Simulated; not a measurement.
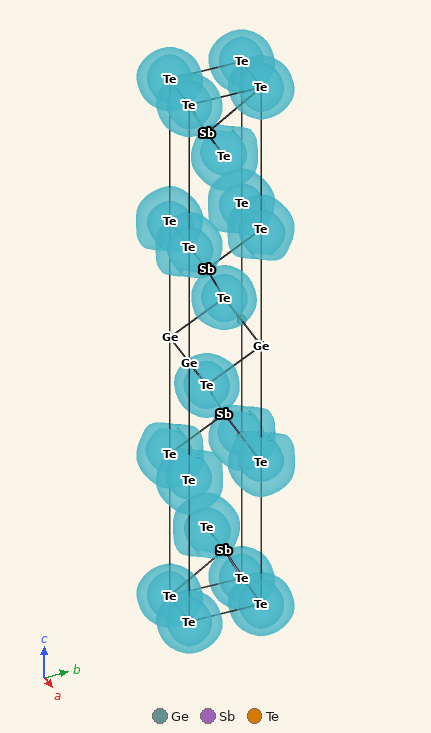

Figure. GeSb4Te7. Isosurface of the ELF at 0.55 (cyan), seen slightly off an axis. Only the valence region is drawn (cores and ρ < 0.01 e/Å³ removed). Sticks mark near contacts.

Space group P-3m1; a structure from a database of computed crystals, not necessarily the ambient phase; changed on purpose from its base cell (volume × 0.97, shape and atoms relaxed).

Computed with an electronic-structure code, DFT PBE, scalar-relativistic, plane waves, PAW.

Core electrons are frozen (PAW), and the valence fields are smoothed inside the atomic spheres.

Q: Describe the localisation domains.

A: At this value the surface marks out four regions on Te in which the atom's valence shell and bonds are merged and three regions wrapped around Te (the valence shell of each), counted in one cell of 12 atoms. Any copies at cell faces, edges or corners count once. Profiles from the grid: Ge–Te (3.00 Å): the ELF peaks at about 0.65 in the valence shell of Te, 1.3 Å from its nucleus, and is about 0.55 at the midpoint. Sb–Te (3.02 Å): the ELF peaks at about 0.65 in the valence shell of Te, 1.3 Å from its nucleus, and is about 0.60 at the midpoint.

Time and hardware: a run of the PBE fixed-volume relaxation behind this (12 atoms in its input) took 3 min of wall time on 4 threads of virtual AMD Turin (Zen 5), with a peak memory of 1.9 GiB. The host was shared with other jobs. The program was a development build.
